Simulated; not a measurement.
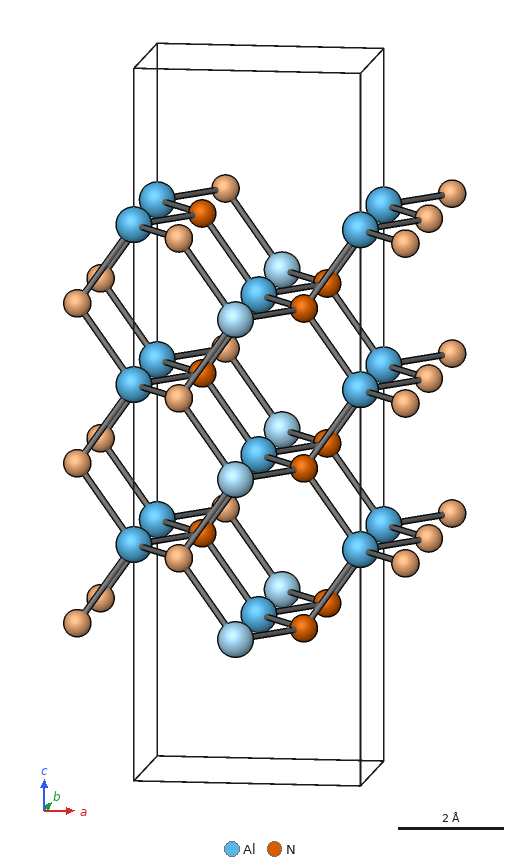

This ball-and-stick model is shown from the side at a slight tilt. Atoms at the boundary of the simulation cell (the box) are drawn once for each face, edge or corner they touch. Bonds that leave the box are completed with the atoms at their other ends, in fainter colours.

AlN, a = 4.37 Å, b = 3.09 Å, c = 13.77 Å, α = 90.00°, β = 90.00°, γ = 90.00°.

All computed values are from the program, DFT r2SCAN, scalar-relativistic, plane waves, PAW. Settings: plane waves up to 500 eV, a 5×7×3 sampling of the Brillouin zone, Gaussian smearing of 0.05 eV, no spin polarisation.

### Classify it as metallic or gapped, with the value.

A semiconductor at this level, with a gap of 1.77 eV on the k-mesh (the true edges may lie between mesh points, so the gap can be somewhat smaller).

The structure was taken from a structure listed in the Materials Project. The crystal was then opened or pressed together across a cut. It went into a calculation with the program.

At this level of theory the run's own cell isn't at rest (stretched, at -4 GPa and forces up to 3.3 eV/Å), so its distances can differ from those at equilibrium, the more so the softer the solid.

Run time: the r2SCAN single point behind this (12 atoms in its input) took 22 s of wall time on 2 threads of Intel Xeon Platinum 8259CL (Skylake/Cascade Lake), with a peak memory of 0.77 GiB. The command was `dft run input.yaml --threads 2 --pin off --max-ram 5120MiB --backend cpu --events-out ev --progress --plain --runs-dir out`. The host was shared, and the program was a development build.
